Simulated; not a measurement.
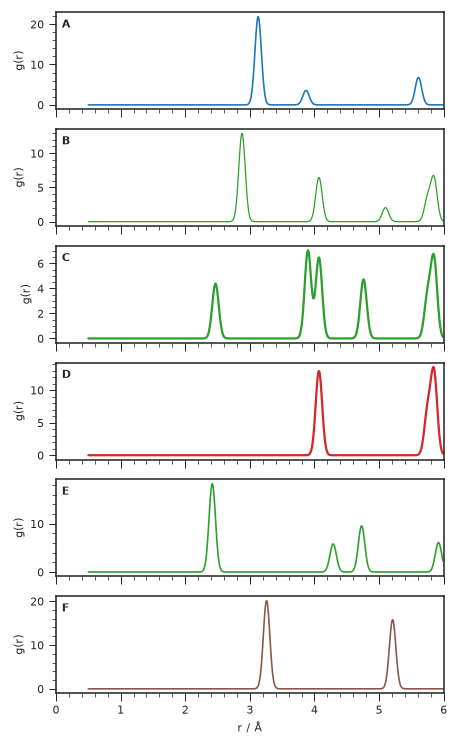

Calculated partial radial distribution functions of YGe2Rh2, each distance broadened by a Gaussian of σ = 0.05 Å. Basis of the simulation: the geometry relaxed at fixed volume with DFT r2SCAN, scalar-relativistic, plane waves, PAW.

```cif
data_structure
_symmetry_space_group_name_H-M 'P 1'
_symmetry_Int_Tables_number 1
_cell_length_a 4.0675
_cell_length_b 4.0675
_cell_length_c 10.1977
_cell_angle_alpha 90.000
_cell_angle_beta 90.000
_cell_angle_gamma 90.000
_cell_volume 168.72
loop_
_atom_site_label
_atom_site_type_symbol
_atom_site_fract_x
_atom_site_fract_y
_atom_site_fract_z
_atom_site_occupancy
Y1 Y 0.00000 0.00000 0.00000 1
Ge1 Ge 0.00000 0.00000 0.37908 1
Ge2 Ge 0.50000 0.50000 0.12092 1
Rh1 Rh 0.00000 0.50000 0.25000 1
Rh2 Rh 0.50000 0.00000 0.25000 1
Y2 Y 0.50000 0.50000 0.50000 1
Ge3 Ge 0.50000 0.50000 0.87908 1
Ge4 Ge 0.00000 0.00000 0.62092 1
Rh3 Rh 0.50000 0.00000 0.75000 1
Rh4 Rh 0.00000 0.50000 0.75000 1
```

Q: Assign each lettered curve to its atom pair.

A: panel A is Y–Ge (first distance 3.13 Å); panel B is Rh–Rh (first distance 2.88 Å); panel C is Ge–Ge (first distance 2.47 Å); panel D is Y–Y (first distance 4.07 Å); panel E is Ge–Rh (first distance 2.42 Å); panel F is Y–Rh (first distance 3.26 Å).

Q: Give the first two coordination shells of each pair (distances closer than 0.12 Å counted as one shell; neighbours averaged over all atoms of the first element).

A:
```csv
pair,first shell (Å),neighbours in it,second shell (Å),neighbours in the second
Y–Ge,3.13,8 Ge per Y,3.87,2
Rh–Rh,2.88,4 Rh per Rh,4.07,4
Ge–Ge,2.47,1 Ge per Ge,3.90,4
Y–Y,4.07,4 Y per Y,5.75–5.85,12
Ge–Rh,2.42,4 Rh per Ge,4.29,4
Y–Rh,3.26,8 Rh per Y,5.21,16
```

Run time: the r2SCAN fixed-volume relaxation behind this (5 atoms in its input) took 5.1 min on one thread of Arm Neoverse V2. The command was `dft run input.yaml --threads 1 --pin off --max-ram 2560MiB --backend cpu --events-out ev --progress --plain --runs-dir out`. The host was shared, so the time is rough. The program was a development build.
